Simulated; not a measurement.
A structure file:

```
CELL_PARAMETERS angstrom
4.54866 0.00000 0.00000
-2.27433 3.95107 0.00000
0.00000 0.00000 7.73378
ATOMIC_POSITIONS crystal
Ba 0.00000 0.00000 0.00000
Cd 0.66635 0.33271 0.37073
Cd 0.33365 0.66729 0.62927
As 0.66676 0.33351 0.73577
As 0.33324 0.66649 0.26423
```

Question: What does this file describe?

Answer: Formula: BaCd$_{2}$As$_{2}$. Strictly the space group is C2/m (No. 12, within 0.01 Å). It is a distorted form of a primitive hexagonal structure, space group P-3m1 (No. 164) within 0.25 Å: CaAl₂Si₂ type. The cell comprises 1 formula unit: 1 Ba, 2 Cd, 2 As. The polyhedra are CdAs4 tetrahedra; they share corners and edges. Ba bonds to six As in an octahedral arrangement at 3.33 Å. About every Cd there are four As in a tetrahedral arrangement at 2.76 to 2.82 Å. Each As atom has four Cd and three Ba (2.76 to 2.82 Å to Cd, 3.33 Å to Ba) around it. With all bonds counted the structure is a three-dimensional framework. Leaving out the bonds to Ba, what remains is CdAs layers parallel to (001).

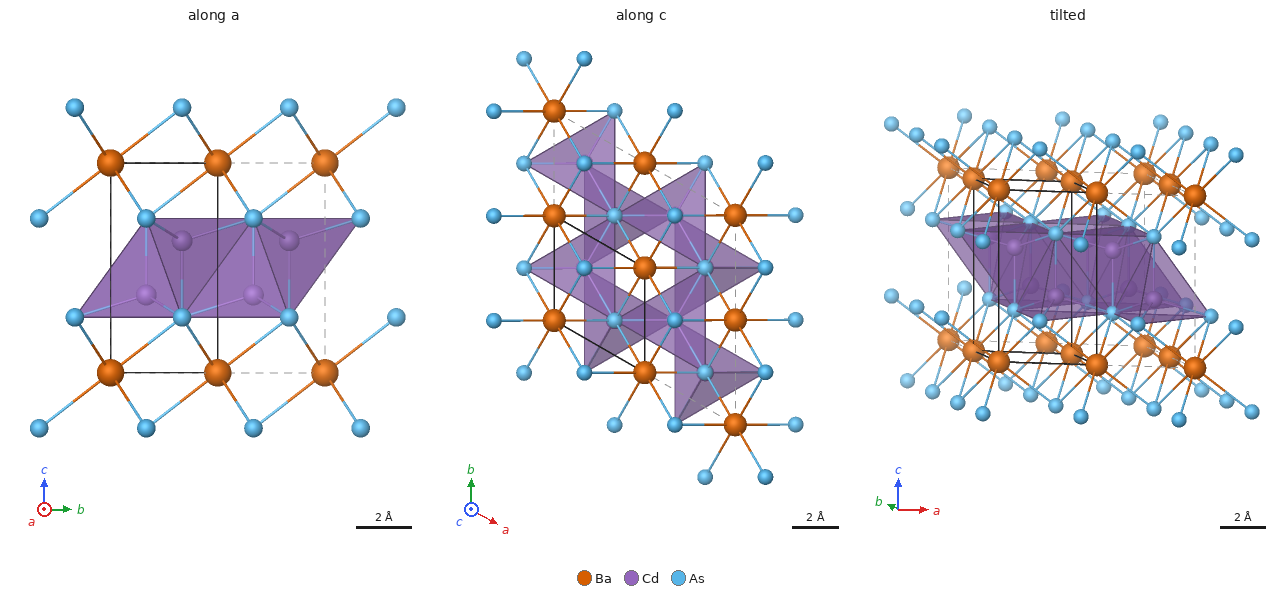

View along the a axis, along the c axis and slightly off an axis, drawn as a polyhedral model. The drawing covers 2×2×1 cells, and the solid lines enclose one unit cell. Some atoms of the next cells are drawn as well. Colours: barium orange, cadmium purple, arsenic blue.

Provenance: a structure listed in the Materials Project. The cell was then strained or its atoms displaced on purpose. It went into a calculation with the program.

The HSE06 single point behind this (5 atoms in its input) took 4.5 min of wall time on 4 threads of Arm Neoverse N1, with a peak memory of 4 GiB. Command: `dft run input.yaml --threads 4 --pin off --max-ram 4608MiB --backend cpu --events-out ev --progress --plain --runs-dir out`. The host was shared, and the program was a development build.
